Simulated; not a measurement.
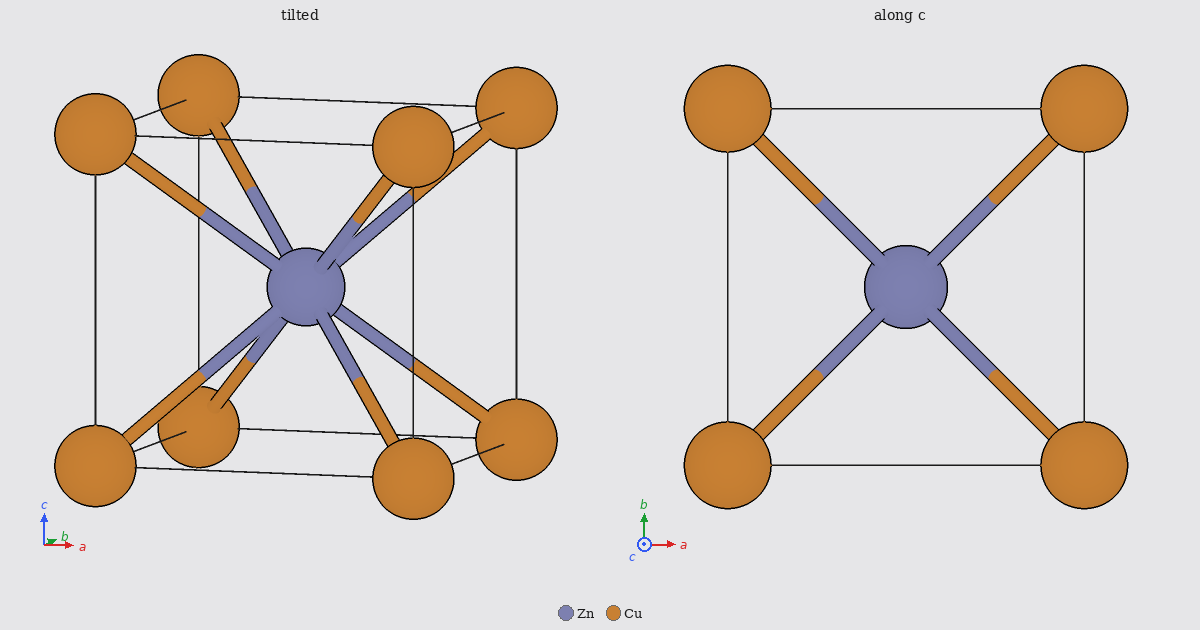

A ball-and-stick rendering, viewed slightly off an axis and along the c axis. The frame is the conventional unit cell; atoms at its boundary are shown with their periodic copies.

The cell measures a = 3.00 Å, b = 3.00 Å, c = 3.00 Å, α = 90.00°, β = 90.00°, γ = 90.00°.

Bonds shown: Cu–Zn up to 2.91 Å (cut-off distances).

> Find the formula by counting the atoms in the cell.

ZnCu. The cell holds 1 Zn, 1 Cu, counting shared atoms by their share.

> Which of the 230 space groups is it?

Pm-3m (No. 221), with Zn on 1b and Cu on 1a.

> Which textbook structure type do you recognise?

Caesium chloride (CsCl, B2) type.

> What does the coordination shell of Zn look like?

Each Zn has eight Cu in a cubic arrangement at about 2.6 Å.

> Describe the bonded network.

The bonds build a three-dimensional framework.

The structure was taken from a structure as deposited in the Crystallography Open Database. The cell was then strained or its atoms displaced on purpose. The program was used for an electronic-structure calculation on it.

At this level of theory the cell isn't at rest (stretched, at -4 GPa), so its distances can differ from those at equilibrium, the more so the softer the solid.

Timing: the run behind this (2 atoms in its input) needed 5.6 s of wall time on one thread of Intel Xeon Platinum 8259CL (Skylake/Cascade Lake). The command was `dft run input.yaml --threads 1 --pin off --max-ram 2048MiB --backend cpu --events-out ev --progress --plain --runs-dir out`. The host was shared with other jobs. The program was a development build.
